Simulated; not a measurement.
Run report: AlGaP₂, geometry relaxation

The run: geometry relaxation of AlGaP₂ (4 atoms in the cell). Method and program: DFT PBE, scalar-relativistic, plane waves, PAW, PAW set soft_1, no spin polarisation.

The structure derives from a Materials Project entry.

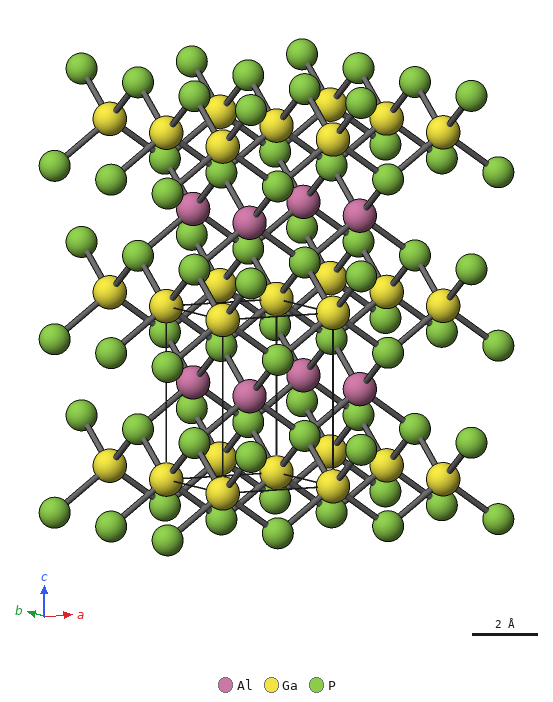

The structure as given in the input (ball-and-stick view of the cell of the calculation, repeated 2 × 2 × 2, seen at an oblique angle; bonded neighbours outside the cell are drawn too). An atom can appear more than once, as a periodic image.

Input
```yaml
crystal:
  lattice:
    - [3.86549234, 0.0, 0.0]
    - [0.0, 3.86549234, 0.0]
    - [0.0, 0.0, 5.45560781]
  atoms:
    - { symbol: Al, position: [0.5, 0.5, 0.5] }
    - { symbol: Ga, position: [0.0, 0.0, 0.0] }
    - { symbol: P, position: [0.0, 0.5, 0.2503912] }
    - { symbol: P, position: [0.5, 0.0, 0.7496088] }
basis:
  ecutwfc: 420
kpoints:
  mp_grid: { grid: [8, 8, 6] }
hamiltonian:
  xc: pbe
  pseudopotentials: { kind: paw, paw: { folder: soft_1 } }
scf:
  occupations: { method: gaussian, width: 0.02 }
output:
  forces: true
  stress: true
  eigenvalues: true
relax:
  adjacent_minimum: "off"
  f_tol: 0.005
  max_steps: 80
  cell: { stress_tol: 0.05 }
```

Launched with:
```bash
dft run input.yaml --threads 2 --pin off --max-ram 4096MiB --backend cpu --events-out ev --progress --plain --runs-dir out
```

The program's output
```
Engine: dft, aarch64-unknown-linux-gnu
Pseudopotentials: kind: paw
Pseudopotential: Al, paw, valence charge 3, recommended cutoff 420 eV (normal), [file]
Pseudopotential: Ga, paw, valence charge 13, recommended cutoff 420 eV (normal), [file]
Pseudopotential: P, paw, valence charge 5, recommended cutoff 420 eV (normal), [file]
Functional definition: PBE
  parameter kappa = 0.804
  parameter beta = 0.06672455060314922
  exchange = pbe_x(kappa = kappa, mu = beta*pi^2/3)
  correlation = pbe_c(beta = beta)
Crystal: 4 atoms, lattice volume = 81.518 Å³
Basis set: ecut = 420 eV, 1611 PW (Γ), exchange–correlation on 54×54×80 points (8 copies of the dense FFT grid, shifted against one another)
Bands: 17, of which v1, the nominal top of the filled ones, is band 13 counted from 1 (12 counted from 0)
Symmetry: 8 space group operations
Space group: P-4m2 (ITA 115), of the structure as read, at distance tolerance 4.3e-5 Å
k-points: 60 of 384 (time reversal used)
Non-local potential: Al, projectors of the file, l = 0: 2, l = 1: 2, l = 2: 1
Non-local potential: Ga, projectors of the file, l = 0: 2, l = 1: 2, l = 2: 3, l = 3: 1
Non-local potential: P, projectors of the file, l = 0: 2, l = 1: 2, l = 2: 1
PAW form: soft (Blöchl's): semilocal exchange-correlation on the pseudo side does not see the compensation charge
PAW one-centre angular grid: Al, 110 points (default); XC on 64 Gauss nodes
PAW one-centre angular grid: Ga, 590 points (default); XC on 64 Gauss nodes
PAW one-centre angular grid: P, 110 points (default); XC on 64 Gauss nodes
Initial density: superposition of atomic densities (chi_scale 0.1, normalization cell, long waves kept (reshape's long-wave potential 0.01 eV rms))
Initial wavefunctions: pseudopotential atomic-orbital guess
Functional: x = pbe(κ = 0.804, μ = 0.2195149727645171), c = pbe(β = 0.06672455060314922)
SCF iter   1: F=—  HF=-5834.414929 eV  |F-HF|=—  |Δ(HF+E_count)|=         —  Δρ=4.71e-2  dr2=1.75e0  ethr=3.10e-3  ⟨swp⟩=7.3  Hψ=6565  notcnv=0
preconditioner: auto → none  [insulator: Δε(μ)=2.066 eV  Ē_g=12.283 eV  σ=0.020 eV  W_gap=1.00  n_scr=14 (ndim 8)  ℏωp=21.0 eV  f_vac=0.000  D(μ)=0.00/eV (n_scr^D=0)  ε∞_Penn≈3.9]
SCF iter   2: F=—  HF=-5834.013224 eV  |F-HF|=—  |Δ(HF+E_count)|=   4.02e-1  Δρ=2.05e-2  dr2=2.11e-1  ethr=3.10e-3  ⟨swp⟩=2.9  Hψ=2269  notcnv=0
SCF iter   3: F=—  HF=-5833.991235 eV  |F-HF|=—  |Δ(HF+E_count)|=   2.20e-2  Δρ=5.95e-3  dr2=2.94e-2  ethr=8.11e-4  ⟨swp⟩=2.8  Hψ=1915  notcnv=0
SCF iter   4: F=—  HF=-5833.987434 eV  |F-HF|=—  |Δ(HF+E_count)|=   3.80e-3  Δρ=2.27e-3  dr2=7.67e-3  ethr=1.13e-4  ⟨swp⟩=3.0  Hψ=2254  notcnv=0
SCF iter   5: F=—  HF=-5833.984872 eV  |F-HF|=—  |Δ(HF+E_count)|=   2.56e-3  Δρ=4.93e-4  dr2=1.28e-4  ethr=2.95e-5  ⟨swp⟩=2.8  Hψ=2210  notcnv=0
SCF iter   6: F=—  HF=-5833.984905 eV  |F-HF|=—  |Δ(HF+E_count)|=   3.32e-5  Δρ=1.35e-4  dr2=1.70e-5  ethr=4.91e-7  ⟨swp⟩=2.0  Hψ=1816  notcnv=0
SCF iter   7: F=—  HF=-5833.984871 eV  |F-HF|=—  |Δ(HF+E_count)|=   3.43e-5  Δρ=3.74e-5  dr2=7.09e-7  ethr=6.55e-8  ⟨swp⟩=2.0  Hψ=1800  notcnv=0
SCF iter   8: F=-5833.984872 eV  HF=-5833.984872 eV  |F-HF|=7.80e-9  |Δ(HF+E_count)|=   9.91e-7  Δρ=6.87e-6  dr2=6.05e-8  ethr=3.85e-10  ⟨swp⟩=7.9  Hψ=5661  notcnv=0
SCF 1 converged in 8 iterations: F = -5833.984872 eV  dr2 = 6.05e-8
  greatest PAW one-centre occupation: 0.994 electrons in one spin orbital (limit 2), on the Ga atom at site 1 (counted from 0), in its partial waves of l = 2
relax step   1: F+E_penalty+E_count = -5833.98487215 eV  Δ(F+E_penalty+E_count) = +0.000e0 eV  max|allowed force component| = 5.538e-2 eV/Å  Δτ_max = 0.0000 Å  P = +2.062 GPa  Ω = 81.518 Å³  (8 SCF iters, dr2 threshold 1.00e-7 eV, accepted)
Crystal: 4 atoms, lattice volume = 82.998 Å³
Basis set: ecut = 420 eV, 1659 PW (Γ), exchange–correlation on 54×54×80 points (8 copies of the dense FFT grid, shifted against one another)
Initial density: handed on by an earlier stage of this run
Initial wavefunctions: those handed on with the density
iter 1 solved again at ethr=4.09e-6 eV; its pass at ethr=3.10e-3 eV (dr2=1.06e-3 eV) is discarded
SCF iter   1: F=—  HF=-5833.997087 eV  |F-HF|=—  |Δ(HF+E_count)|=         —  Δρ=9.67e-4  dr2=1.17e-3  ethr=4.09e-6  ⟨swp⟩=2.1  Hψ=7006  notcnv=0
preconditioner: auto → none  [insulator: Δε(μ)=1.651 eV  Ē_g=12.183 eV  σ=0.020 eV  W_gap=1.00  n_scr=14 (ndim 8)  ℏωp=20.8 eV  f_vac=0.000  D(μ)=0.00/eV (n_scr^D=0)  ε∞_Penn≈3.9]
SCF iter   2: F=—  HF=-5833.996814 eV  |F-HF|=—  |Δ(HF+E_count)|=   2.73e-4  Δρ=3.65e-4  dr2=1.31e-4  ethr=4.09e-6  ⟨swp⟩=2.0  Hψ=1460  notcnv=0
SCF iter   3: F=—  HF=-5833.996775 eV  |F-HF|=—  |Δ(HF+E_count)|=   3.84e-5  Δρ=1.35e-4  dr2=2.99e-5  ethr=5.04e-7  ⟨swp⟩=2.9  Hψ=1756  notcnv=0
SCF iter   4: F=—  HF=-5833.996773 eV  |F-HF|=—  |Δ(HF+E_count)|=   2.48e-6  Δρ=5.18e-5  dr2=5.43e-6  ethr=1.15e-7  ⟨swp⟩=2.0  Hψ=1799  notcnv=0
SCF iter   5: F=-5833.996773 eV  HF=-5833.996772 eV  |F-HF|=1.95e-7  |Δ(HF+E_count)|=   6.53e-7  Δρ=1.73e-5  dr2=1.69e-7  ethr=1.54e-9  ⟨swp⟩=5.2  Hψ=5705  notcnv=0
SCF 2 converged in 5 iterations: F = -5833.996773 eV  dr2 = 1.69e-7
relax step   2: F+E_penalty+E_count = -5833.99677252 eV  Δ(F+E_penalty+E_count) = -1.190e-2 eV  max|allowed force component| = 1.263e-2 eV/Å  Δτ_max = 0.0034 Å  P = +0.529 GPa  Ω = 82.998 Å³  energy of the carried Pulay correction = -1.952e-4 eV  (5 SCF iters, dr2 threshold 4.00e-7 eV, accepted)
Crystal: 4 atoms, lattice volume = 83.522 Å³
iter 1 solved again at ethr=5.21e-7 eV; its pass at ethr=3.10e-3 eV (dr2=1.35e-4 eV) is discarded
SCF iter   1: F=—  HF=-5833.997685 eV  |F-HF|=—  |Δ(HF+E_count)|=         —  Δρ=3.36e-4  dr2=1.42e-4  ethr=5.21e-7  ⟨swp⟩=2.8  Hψ=6814  notcnv=0
preconditioner: auto → none  [insulator: Δε(μ)=1.665 eV  Ē_g=12.162 eV  σ=0.020 eV  W_gap=1.00  n_scr=14 (ndim 8)  ℏωp=20.7 eV  f_vac=0.000  D(μ)=0.00/eV (n_scr^D=0)  ε∞_Penn≈3.9]
SCF iter   2: F=—  HF=-5833.997614 eV  |F-HF|=—  |Δ(HF+E_count)|=   7.10e-5  Δρ=1.30e-4  dr2=1.65e-5  ethr=5.21e-7  ⟨swp⟩=2.0  Hψ=1416  notcnv=0
SCF iter   3: F=—  HF=-5833.997616 eV  |F-HF|=—  |Δ(HF+E_count)|=   1.29e-6  Δρ=4.67e-5  dr2=3.58e-6  ethr=6.34e-8  ⟨swp⟩=2.5  Hψ=1581  notcnv=0
SCF iter   4: F=—  HF=-5833.997616 eV  |F-HF|=—  |Δ(HF+E_count)|=   3.47e-8  Δρ=1.85e-5  dr2=7.26e-7  ethr=1.38e-8  ⟨swp⟩=2.0  Hψ=1796  notcnv=0
SCF iter   5: F=-5833.997616 eV  HF=-5833.997616 eV  |F-HF|=2.96e-8  |Δ(HF+E_count)|=   8.21e-8  Δρ=6.37e-6  dr2=2.35e-8  ethr=1.54e-9  ⟨swp⟩=6.4  Hψ=5030  notcnv=0
SCF 3 converged in 5 iterations: F = -5833.997616 eV  dr2 = 2.35e-8
relax step   3: F+E_penalty+E_count = -5833.99761554 eV  Δ(F+E_penalty+E_count) = -8.430e-4 eV  max|allowed force component| = 1.622e-3 eV/Å  Δτ_max = 0.0010 Å  P = +0.021 GPa  Ω = 83.522 Å³  energy of the carried Pulay correction = -2.634e-4 eV  (5 SCF iters, dr2 threshold 4.00e-7 eV, accepted)
Initial wavefunctions: pseudopotential atomic-orbital guess (no wavefunctions were taken with the density)
iter 1 solved again at ethr=5.83e-7 eV; its pass at ethr=3.10e-3 eV (dr2=1.51e-4 eV) is discarded
SCF iter   1: F=—  HF=-5833.997353 eV  |F-HF|=—  |Δ(HF+E_count)|=         —  Δρ=1.82e-4  dr2=7.26e-7  ethr=5.83e-7  ⟨swp⟩=3.9  Hψ=10061  notcnv=0
preconditioner: auto → none  [insulator: Δε(μ)=1.669 eV  Ē_g=12.163 eV  σ=0.020 eV  W_gap=1.00  n_scr=14 (ndim 8)  ℏωp=20.7 eV  f_vac=0.000  D(μ)=0.00/eV (n_scr^D=0)  ε∞_Penn≈3.9]
SCF iter   2: F=—  HF=-5833.997747 eV  |F-HF|=—  |Δ(HF+E_count)|=   3.94e-4  Δρ=9.22e-5  dr2=2.77e-7  ethr=2.79e-9  ⟨swp⟩=2.0  Hψ=1791  notcnv=0
SCF iter   3: F=—  HF=-5833.997884 eV  |F-HF|=—  |Δ(HF+E_count)|=   1.37e-4  Δρ=1.68e-5  dr2=7.72e-8  ethr=1.06e-9  ⟨swp⟩=2.0  Hψ=1797  notcnv=0
SCF iter   4: F=—  HF=-5833.997888 eV  |F-HF|=—  |Δ(HF+E_count)|=   3.96e-6  Δρ=2.91e-6  dr2=4.04e-9  ethr=2.97e-10  ⟨swp⟩=2.0  Hψ=1797  notcnv=0
SCF iter   5: F=—  HF=-5833.997888 eV  |F-HF|=—  |Δ(HF+E_count)|=   1.12e-7  Δρ=6.18e-7  dr2=2.64e-10  ethr=1.55e-11  ⟨swp⟩=2.0  Hψ=1335  notcnv=0
SCF iter   6: F=-5833.997888 eV  HF=-5833.997888 eV  |F-HF|=4.00e-11  |Δ(HF+E_count)|=   3.38e-9  Δρ=1.42e-7  dr2=1.65e-11  ethr=1.00e-12  ⟨swp⟩=6.5  Hψ=4768  notcnv=0
SCF 4 converged in 6 iterations: F = -5833.997888 eV  dr2 = 1.65e-11
relax step   4: F+E_penalty+E_count = -5833.99788808 eV  Δ(F+E_penalty+E_count) = -2.725e-4 eV  max|allowed force component| = 1.660e-3 eV/Å  Δτ_max = 0.0000 Å  P = +0.023 GPa  Ω = 83.522 Å³  stress off target by 2.81e-2 GPa  SCF on the basis re-selected at this cell (its energy is not comparable with the rows above)  (6 SCF iters)
```

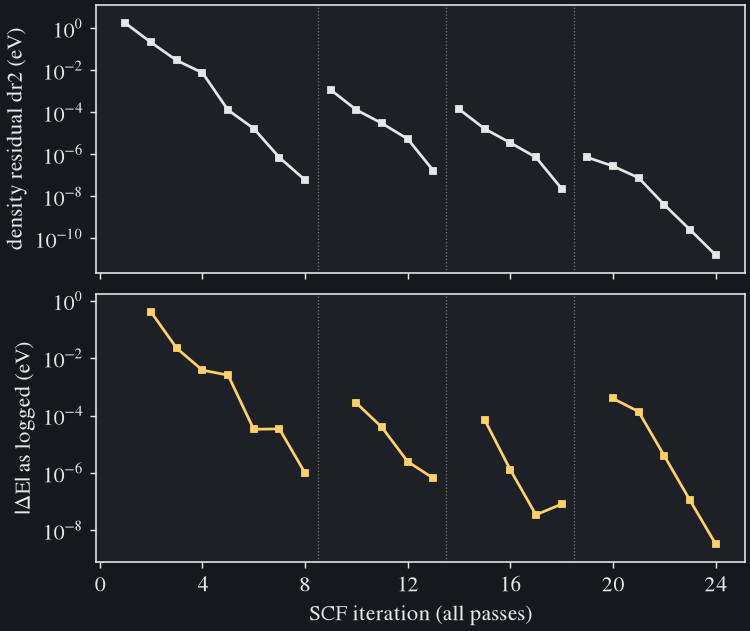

Convergence of the self-consistent field: density residual dr2 and size of the energy change against the SCF iteration. The dotted lines part the SCF passes of the relaxation: geometry steps, rejected trials and re-solves on a re-selected basis. The passes take 8, 5, 5 and 6 iterations.

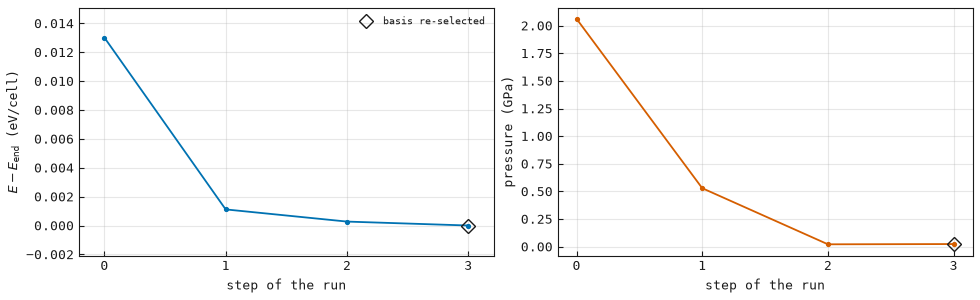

Progress of the relaxation, step by step (the first geometry is step 0 here and step 1 in the log).

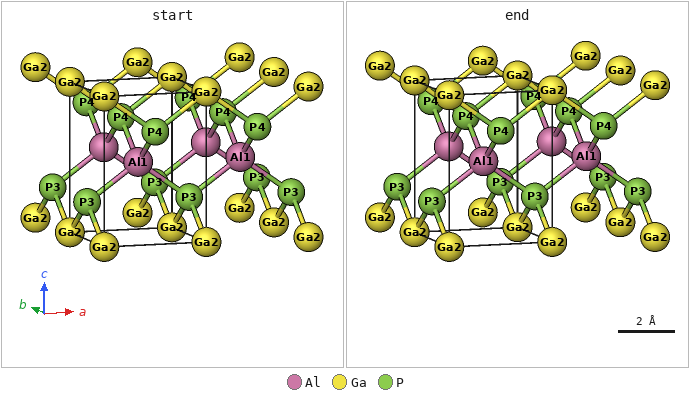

Before (left) and after (right) the relaxation, at one scale (ball-and-stick view of the cell of the calculation, repeated 2 × 2 × 1, seen slightly off an axis). The largest moves relative to the cell, 0.004 Å, are those of P3 and P4. Al and Ga stay in place. The drawn cell changes as follows: a = b 3.865 → 3.896 Å (+0.8 %), c 5.456 → 5.502 Å (+0.9 %); the volume changes by +2.5 %. Distances before and after: Ga2–P3 2.367 → 2.389 Å, Al1–P3 2.364 → 2.381 Å. The space group stays P-4m2 (No. 115). Over 2 geometry steps the energy falls by 12.7 meV per cell of the calculation. The largest force component goes from 0.055 to 0.0017 eV/Å. The pressure goes from 2.06 to 0.02 GPa. A last SCF at the same geometry on a re-selected plane-wave basis shifts the energy by −0.3 meV per cell of the calculation. (Atoms are counted from 1 in the order of the input.)

```
basis re-selected at this cell: Δ(F+E_penalty+E_count) = -2.725e-4 eV, ΔP = +0.002 GPa vs the last step (what re-selecting the basis moved, of the pressure what is left beyond the Pulay correction that the steps carried, after the strain that the cell walked since its last selection, with what the two solves' SCF thresholds leave and, on support functions, any second-order correction that the steps lacked; it is no measure of the basis error at this ecutwfc). This SCF's stress stands 2.81e-2 GPa from its target on what of the cell is left free (relax.cell.stress_tol is 5.00e-2 GPa) and its largest allowed force component is 1.66e-3 eV/Å (relax.f_tol is 5.00e-3 eV/Å): within both
SCF converged after 6 iterations
Free energy (F): -5833.997888 eV
Harris-Foulkes:  -5833.997888 eV  (|F-HF|=4.00e-11)
Internal energy: -5833.997888 eV  (E = F + TS)
E sigma→0 (E₀):  -5833.997888 eV
Fermi energy:    6.564117 eV
--- Per-component energies (eV) ---
  E_band       = -68.425856
  E_kinetic    = 271.262170
  E_local      = -2070.572805  (includes V_loc(G=0)·N_el)
  E_nonlocal   = -17.695603
  E_hartree    = 1191.187087
  E_xc         = -246.469237
  E_vxc        = -206.674785  (∫ρ·V_xc dr)
  E_paw        = -3578.029702  (= ΣΔE_a)
  E_vpaw       = -427.118852  (= ΣTr[D̂ρ^β])
  E_aug_tail   = -0.000211  (compensation charges beyond the density's cutoff)
  E_ewald      = -1383.679586
  E_smearing   = -0.000000  (= −TS)
  E_closure    = 0.000000  (closes the sum)
  Σ components = -5833.997888   (vs F -5833.997888, Δ=0.00e0)
--- Forces (eV/Å), atoms counted from 1 ---
  atom   1  Al     0.00000000    -0.00000000    -0.00000000
  atom   2  Ga    -0.00000000     0.00000000     0.00000000
  atom   3  P     -0.00000000     0.00000000     0.00165961
  atom   4  P     -0.00000000     0.00000000    -0.00165961
  max |Σ_I F_I| component: 2.26e-16 eV/Å
--- Stress (GPa, compression-positive) ---
        0.020861       0.000000       0.000000
        0.000000       0.020861       0.000000
        0.000000       0.000000       0.028105
  P = ⅓ Tr σ = 0.0233 GPa (0.233 kbar)
--- Band table (eV; the first three rows and the last of 60) ---
  k-point 0: bands = ["-8.6037", "-8.5239", "-8.5239", "-8.4798", "-8.4532", "-6.0810", "-3.5334", "-0.1724", "3.4164", "3.4164", "5.6843", "5.7299", "5.7299", "7.4685", "7.5405", "8.4284", "9.9411"]
  k-point 1: bands = ["-8.6048", "-8.5240", "-8.5240", "-8.4794", "-8.4532", "-5.9757", "-3.8481", "0.2573", "3.5184", "3.5184", "5.0058", "5.4685", "5.4685", "7.4180", "8.0636", "8.9370", "9.6411"]
  k-point 2: bands = ["-8.6069", "-8.5243", "-8.5243", "-8.4787", "-8.4531", "-5.6713", "-4.4795", "1.2216", "3.8137", "3.8146", "3.8146", "4.9054", "4.9054", "7.6924", "8.7532", "8.9562", "9.8395"]
  k-point 59: bands = ["-8.5794", "-8.5794", "-8.4938", "-8.4805", "-8.4566", "-3.4742", "-3.4742", "-0.4312", "0.6363", "2.3845", "2.5868", "2.7384", "2.7384", "10.2217", "10.2217", "10.7010", "11.3322"]
--- Relaxed structure (3 steps of the walk, 3 accepted, 1 SCFs on fresh bases) ---
  F+E_penalty+E_count = -5833.99788808 eV   max|allowed force component| = 1.660e-3 eV/Å   (the final SCF, on the basis selected at the relaxed cell)
  cell:  # Å, volume = 83.5216 Å³
    - [3.8961685198300904, 0.0, 6.009371987040416e-34]
    - [0.0, 3.8961685198300904, 0.0]
    - [8.481397416426627e-34, 0.0, 5.502033896631964]
  atoms:
    - { symbol: Al, position: [0.49999999999999994, 0.49999999999999994, 0.5] }
    - { symbol: Ga, position: [-2.942710199249059e-34, 0.0, 4.118046071574423e-84] }
    - { symbol: P, position: [-7.925076674168102e-34, 0.49999999999999994, 0.25120237502865916] }
    - { symbol: P, position: [0.49999999999999994, 0.0, 0.7487976249713407] }
```

Trajectory as extended XYZ (Å, eV, eV/Å), 4 frames, from step=1 to step=4
```
4
Lattice="3.8655 0.0000 0.0000 0.0000 3.8655 0.0000 0.0000 0.0000 5.4556" Properties=species:S:1:pos:R:3:forces:R:3 step=1 energy=-5833.98487 pressure_GPa=2.06
Al    1.9327    1.9327    2.7278    0.0000   0.0000   0.0000
Ga    0.0000    0.0000    0.0000    0.0000   0.0000   0.0000
P     0.0000    1.9327    1.3660    0.0000   0.0000   0.0554
P     1.9327    0.0000    4.0896    0.0000   0.0000  -0.0554
4
Lattice="3.8874 0.0000 0.0000 0.0000 3.8874 0.0000 0.0000 0.0000 5.4922" Properties=species:S:1:pos:R:3:forces:R:3 step=2 energy=-5833.99677 pressure_GPa=0.53
Al    1.9437    1.9437    2.7461    0.0000   0.0000   0.0000
Ga    0.0000    0.0000    0.0000    0.0000   0.0000   0.0000
P     0.0000    1.9437    1.3786    0.0000   0.0000   0.0126
P     1.9437    0.0000    4.1136    0.0000   0.0000  -0.0126
4
Lattice="3.8962 0.0000 0.0000 0.0000 3.8962 0.0000 0.0000 0.0000 5.5020" Properties=species:S:1:pos:R:3:forces:R:3 step=3 energy=-5833.99762 pressure_GPa=0.02
Al    1.9481    1.9481    2.7510    0.0000   0.0000   0.0000
Ga    0.0000    0.0000    0.0000    0.0000   0.0000   0.0000
P     0.0000    1.9481    1.3821    0.0000   0.0000   0.0016
P     1.9481    0.0000    4.1199    0.0000   0.0000  -0.0016
4
Lattice="3.8962 0.0000 0.0000 0.0000 3.8962 0.0000 0.0000 0.0000 5.5020" Properties=species:S:1:pos:R:3:forces:R:3 step=4 energy=-5833.99789 pressure_GPa=0.02
Al    1.9481    1.9481    2.7510    0.0000   0.0000   0.0000
Ga    0.0000    0.0000    0.0000    0.0000   0.0000   0.0000
P     0.0000    1.9481    1.3821    0.0000   0.0000   0.0017
P     1.9481    0.0000    4.1199    0.0000   0.0000  -0.0017
```

Key numbers

| quantity | value |
| --- | --- |
| outcome | converged |
| space group (tolerance 0.01 Å) | P-4m2 (115) |
| electrons treated | 26 |
| free energy | −5833.9979 eV |
| Fermi energy | 6.564 eV |
| gap on the k-point mesh | 1.67 eV |
| pressure | 0.02 GPa |
| final volume | 83.52 Å³ |
| largest force (length of the vector) at the end | 0.002 eV/Å |
| final cell | a = 3.896 Å, b = 3.896 Å, c = 5.502 Å, α = 90.00°, β = 90.00°, γ = 90.00° |
| hardware | 2 threads of Arm Neoverse N1, 98 GiB of memory available, shared host |
| wall time | 39 s (CPU time 76 s) |
| peak memory | 0.42 GiB |
